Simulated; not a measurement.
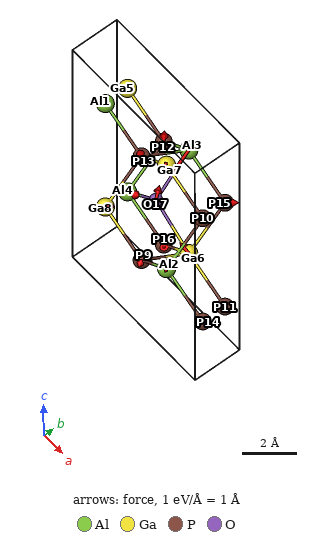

Starting geometry of a defect cell of composition Al₄Ga₄P₈O with the computed forces as red arrows. The picture is a ball-and-stick view of the cell of the calculation (origin shifted), seen slightly off an axis.

Case: O interstitial, charge +0, atoms relaxed.

Theory: DFT PBE, scalar-relativistic, plane waves, PAW. Settings: plane-wave cutoff 420 eV; k-point mesh 3 × 3 × 3; occupations gaussian; smearing width 0.02 eV; no spin polarisation; atoms relaxed in a fixed cell; force threshold 0.02 eV/Å; at most 60 steps.

What follows when this structure is relaxed?

It isn't relaxed: the largest force vector, on Al3, is 1.20 eV/Å. The final displacements have little in common with the starting forces (cosine between the two patterns 0.26). The largest move is that of O17, 1.64 Å along [1 2 2]. Largest moves by element: O 1.64 Å, Al 0.43 Å, P 0.39 Å, Ga 0.31 Å. The lattice vectors keep their values. Near-neighbour distances that change, for instance: P12–O17 2.703 → 1.619 Å, Ga6–O17 2.339 → 3.330 Å, Al3–P12 2.381 → 3.038 Å, Al3–O17 2.299 → 1.729 Å. New bonds form: P12–O17 (2.70 → 1.62 Å). Bond angles that change, for instance: P11–Al3–O17 177.7° → 113.7°, P13–Al3–O17 72.5° → 105.7°, P15–Al3–O17 68.6° → 88.7°. The energy falls by 3.355 eV per cell of the calculation in 21 accepted moves (24 points after the start). Largest force component: 0.97 eV/Å at the start, 0.004 eV/Å at the end. The line search rejected the trial steps at points 10, 16, 20 of the run, counted from 0. Cost: 7.6 min on 4 threads of AMD EPYC 7R43 64-Core Processor (Zen 3), on a shared host, peak memory 1.3 GiB.

Limits of the set-up: the periodic images lie only 7.8 Å apart, so the values are limited by the cell's size.
